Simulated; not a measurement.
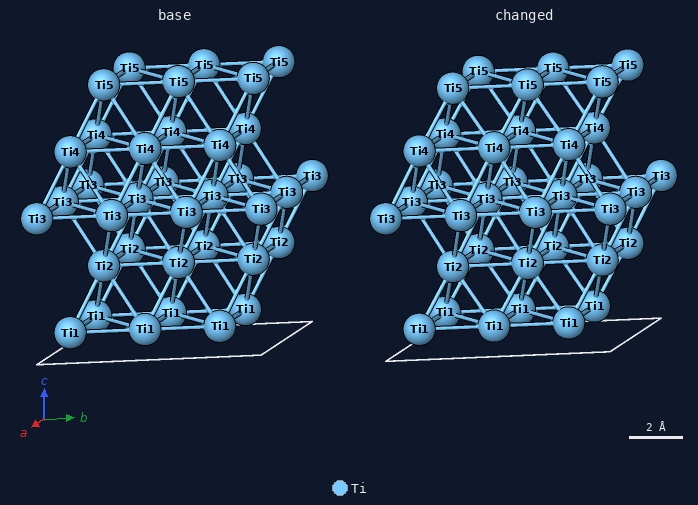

Left: a (1 1 1) slab of Ti as cut from the relaxed bulk. Right: the same structure after one change, at the same scale. Style: ball-and-stick. Shown: the 2 × 3 repeat of the cell, outlined in the plane, without the vacuum, slightly off an axis.

All numbers below come from DFT PBE, scalar-relativistic, plane waves, PAW. (plane-wave cutoff 420 eV; occupations gaussian; smearing width 0.1 eV; no spin polarisation) The k-mesh is chosen for each cell (12×12×14, 12×12×1).

The atoms of the slab are relaxed at the bulk's in-plane cell.

Q: What does the change do?

A: The surface energy (mean of the two faces) falls from 1.92 to 1.83 J/m². The top spacing, between the Ti and Ti planes, goes from 2.37 to 2.21 Å (−7.0 %), the bottom one (Ti to Ti) from 2.37 to 2.21 Å (−7.0 %). The cell stays as it was. The largest moves relative to the structure's centre, 0.13 Å, are those of Ti1 and Ti5. Ti5 goes along the normal (−c). Near-neighbour distances before and after: Ti–Ti 2.908 → 2.774 to 2.933 Å.

Wall times, where recorded: PBE single point (2 runs), 5.3 to 17 s each; PBE relaxation (5 atoms), 65 s. They ran on one thread of Arm Neoverse V1. This isn't a like-for-like benchmark. The hosts were shared with other jobs. The program was a development build.
